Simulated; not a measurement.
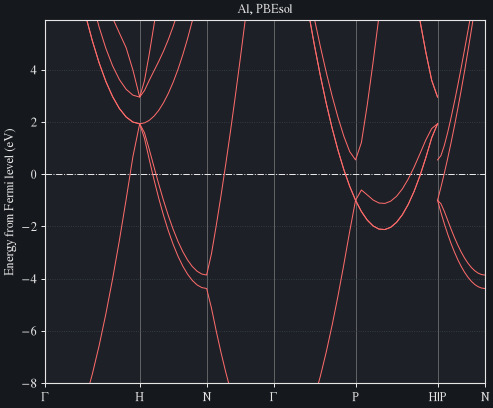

Band structure. Energies are counted from the Fermi level.

Question: Which Bravais lattice do the labels of the path belong to?

Answer: A body-centred cubic lattice: the path Γ–H–N–Γ–P–H|P–N runs through the special points of its Brillouin zone.

System: bcc Al, space group Im-3m (No. 229), 1 atom in the primitive cell.

```cif
data_structure
_symmetry_space_group_name_H-M 'P 1'
_symmetry_Int_Tables_number 1
_cell_length_a 2.7561
_cell_length_b 2.7561
_cell_length_c 2.7561
_cell_angle_alpha 109.471
_cell_angle_beta 109.471
_cell_angle_gamma 109.471
_cell_volume 16.12
loop_
_atom_site_label
_atom_site_type_symbol
_atom_site_fract_x
_atom_site_fract_y
_atom_site_fract_z
_atom_site_occupancy
Al1 Al 0.00000 0.00000 0.00000 1
```

PBEsol, built-in PAW, no spin polarisation, no spin-orbit coupling, 12×12×12 k mesh, 420 eV cutoff, Fermi-Dirac smearing of 0.05 eV.

Question: Is there a gap at the Fermi level?

Answer: A metal: 3 bands cross the Fermi level along this path.

Question: On which lines of the path do bands cross the Fermi level?

Answer: Bands cross the Fermi level on every line of the path.

Question: Which levels at P lie nearest to the Fermi level?

Answer: At P the nearest levels lie 1.00 eV below and 0.54 eV above the Fermi level.

The PAW data sets were made with another functional. This isn't the form of Al at room conditions, which is fcc.

Timing: the PBEsol band structure behind this needed 0.51 s of wall time on 2 threads of Arm Neoverse V2, with a peak memory of 0.24 GiB. Launch command: `dft run input.yaml --threads 2 --pin off --max-ram 5632MiB --backend cpu --events-out ev --progress --plain --runs-dir out`. The host was shared, so the time is rough. The program was a development build.
